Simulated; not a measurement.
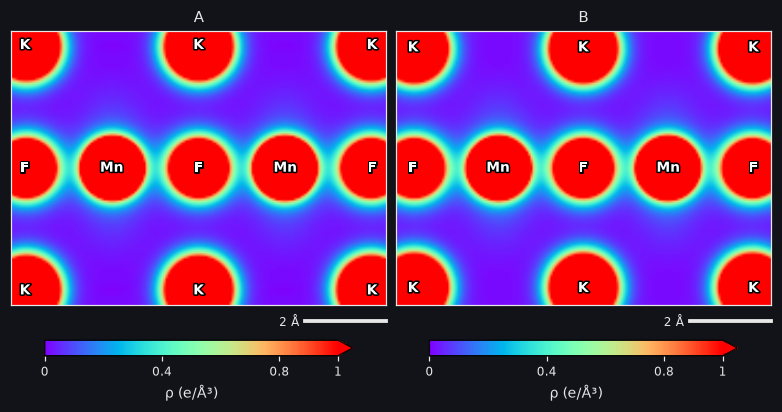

KMnF3. The valence electron density of two cells that differ in size, on the (101) plane of each (indices in the axes of the calculation cell), at one length scale and on one colour scale; one has 14.7 and the other 15.6 Å³ an atom.

The calculation used DFT r2SCAN, scalar-relativistic, plane waves, PAW.

In a PAW calculation such maps are meaningful between the atoms, not at the nuclei.

The larger cell:

```xyz
5
Lattice="4.2690 0.0000 0.0000 0.0000 4.2690 0.0000 0.0000 0.0000 4.2690" Properties=species:S:1:pos:R:3 pbc="T T T"
K     2.1345    2.1345    2.1345
Mn    0.0000    0.0000    0.0000
F     2.1345    0.0000    0.0000
F     0.0000    2.1345    0.0000
F     0.0000    0.0000    2.1345
```

The smaller cell: a = 4.187 Å, b = 4.187 Å, c = 4.187 Å, α = 90.00°, β = 90.00°, γ = 90.00°.

Which panel shows the smaller cell, and what does the compression change?

Answer. Panel B is the smaller cell, by 6 % in volume. From the larger cell to the smaller, K–F goes from 3.02 to 2.96 Å, and the density at its midpoint from 0.05 to 0.06 e/Å³; Mn–F goes from 2.13 to 2.09 Å, and the density at its midpoint from 0.37 to 0.4 e/Å³; the pressure goes from −3.7 to 0.0 GPa; the Kohn–Sham gap goes from 2.1 eV to 2.0 eV.

Time and hardware: of two timed runs behind this (inputs of 5 atoms), the shorter needed 76 s of wall time and the longer 3.1 min, on one thread of Intel Xeon at 2.5 GHz (Skylake/Cascade Lake). Among them: r2SCAN single point, 76 s. Launch command: `dft run input.yaml --threads 1 --pin off --max-ram 2560MiB --backend cpu --events-out ev --progress --plain --runs-dir out`. The hosts were shared, and the program was a development build.
